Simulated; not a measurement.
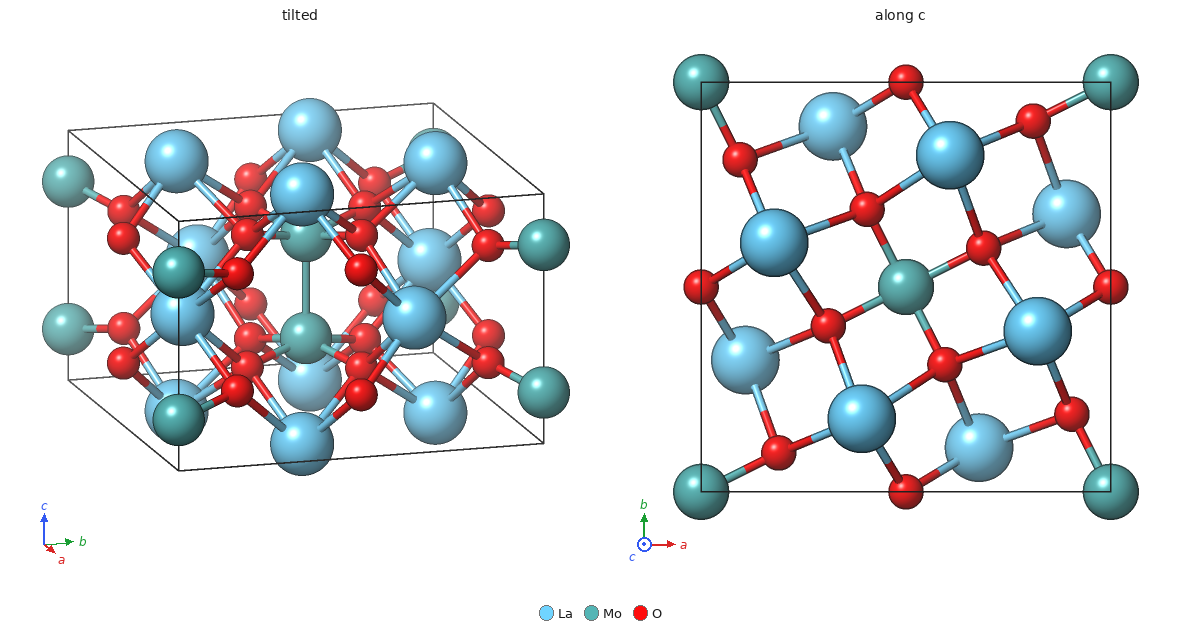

Shown here is a ball-and-stick view of the crystal, taken slightly off an axis and along the c axis. Thin lines show the conventional unit cell, with boundary atoms drawn in all their periodic places.

The composition is La₂MoO₅.

Question: What does the coordination shell of Mo look like?

Answer: Each Mo has four O and one Mo.

Question: What extended units do the bonds make?

Answer: The bonds build a three-dimensional framework.

It goes back to a structure listed in the Materials Project. Earlier steps of the study may have refined or changed the cell and positions. The program was used for an electronic-structure calculation on it.

Run time: the run behind this (16 atoms in its input) took 2.8 min of wall time on one thread of Intel Xeon 6975P-C (Granite Rapids). The host was shared with other jobs. The program was a development build.
